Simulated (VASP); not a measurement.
System: CdI2-type SnS$_{2}$, space group P-3m1 (No. 164), 3 atoms in the cell.

Space group P-3m1 (No. 164). a = 3.667 Å, b = 3.667 Å, c = 5.811 Å, α = 90.00°, β = 90.00°, γ = 120.00°
| atom | site | symmetry | x | y | z |
| --- | --- | --- | --- | --- | --- |
| Sn | 1a | -3m. | 0.0000 | 0.0000 | 0.0000 |
| S | 2d | 3m. | 0.3333 | 0.6667 | 0.2544 |

Level of theory: PBE with D3(BJ) dispersion, VASP PAW PBE potentials, release 64 (Sn_d, S), no spin polarisation, no spin-orbit coupling, 9×9×5 k mesh, 520 eV cutoff, Gaussian smearing of 0.03 eV; code VASP 6.6.1.

What does the calculation give for the electronic structure?

There is a gap; over the k points computed it is 1.29 eV (indirect; the smallest direct gap on the k mesh is 1.75 eV). Within the window shown, the tallest peak of the filled states lies 0.7 eV under the valence-band top, at about 3.8 states per eV and cell.

Spin-orbit coupling is left out, which matters for Sn. LDA, GGA and most meta-GGA functionals understate gaps. The cell was relaxed beforehand with PBE+D3.

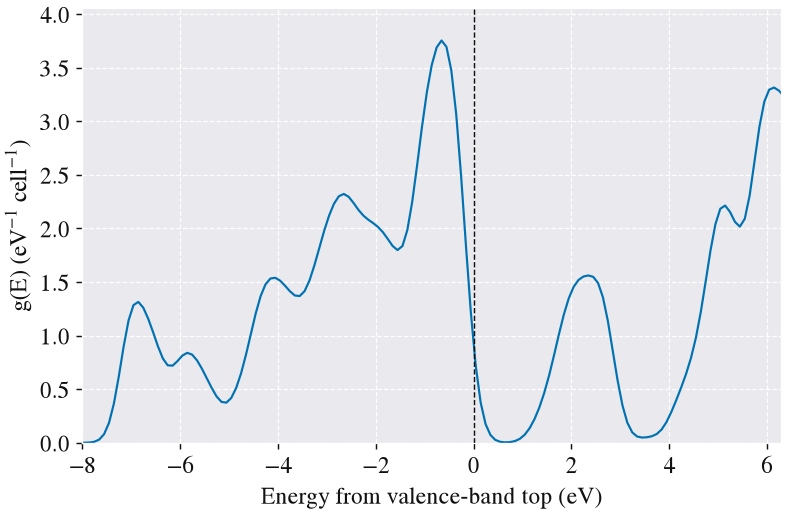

Density of states. Energies are counted from the top of the valence band. The DOS curve is built from the levels of the k mesh with Gaussians 0.55 eV wide, which also blur the band edges; ripples of that width can come from the mesh.

Timing: the PBE+D3(BJ) band structure behind this (3 atoms in its input) took 2.1 min of wall time on one MPI rank of AMD EPYC 9R45 (Zen 5). The command was `mpirun -np 1 vasp_std > vasp.out`. The host was shared with other jobs, which can slow a run.
